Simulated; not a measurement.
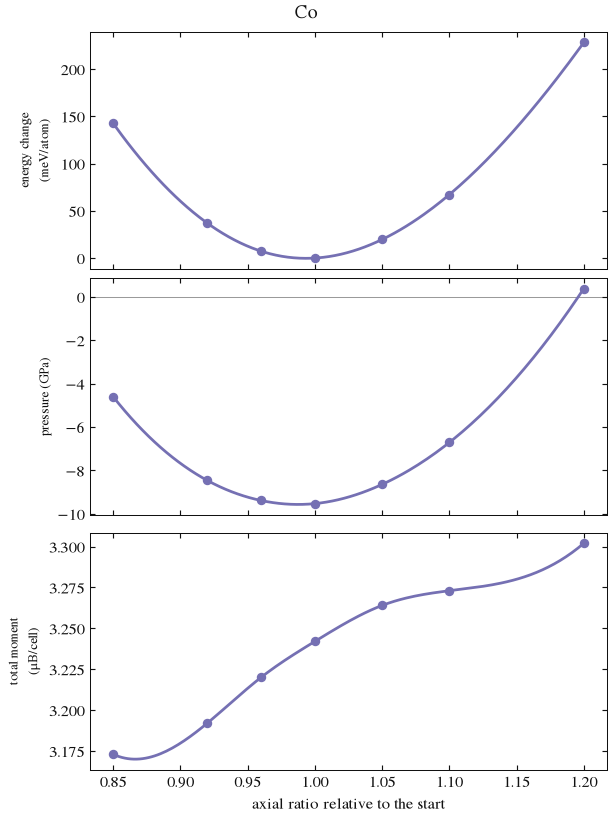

The picture above shows the energy change, pressure and total moment against relative axial ratio for Co, space group P-3m1 (No. 164).

Starting cell:
```
CELL_PARAMETERS angstrom
2.48736 0.00000 0.00000
-1.24368 2.15412 0.00000
0.00000 0.00000 4.06329
ATOMIC_POSITIONS crystal
Co 0.66667 0.33333 0.25986
Co 0.33333 0.66667 0.74014
```

Method: deformation of a crystal at fixed volume, lengths along the axis scaled against those across it, fractional coordinates fixed, by plane-wave density functional theory with PAW datasets, free energies less that of the undisturbed cell, pressure positive in compression; scalar-relativistic. Level: PBEsol, collinear spin.

```tsv
setting	value
wave cutoff	420 eV
k mesh	24×24×14
occupations	Gaussian
smearing width	0.15 eV
k shift	(0, 0, 0) (mesh steps)
start	as given
path	axial
axis direction	(0, 0, 1) (Cartesian unit vector)
```

> Where does the curve of the energy change have its lowest point?

The lowest computed point is at relative axial ratio 1.00 (0 meV/atom).

> What does the pressure do across the range?

It goes from −4.600 GPa at relative axial ratio 0.85 to 0.379 GPa at 1.20, not monotonically, with a low of −9.528 GPa at 1.00, and changes sign near 1.19.

> Read off the course of the total moment.

It rises from 3.173 μB/cell at relative axial ratio 0.85 to 3.302 μB/cell at 1.20.

Note: reference crystal is not relaxed; state may not be the lowest; the atomic fractions, and in a volume scan the shape, are frozen while scaling, which makes layered, chain and framework solids too stiff.

Timing: 7 of the runs behind this (PBEsol single point; inputs of 2 atoms) needed 63 to 81 s of wall time each (median 66 s), on one thread of Intel Xeon at 2.7 GHz. Launch command: `dft run input.yaml --threads 1 --pin off --max-ram 2560MiB --backend cpu --events-out ev --progress --plain --runs-dir out`. The hosts were shared, and the program was a development build.
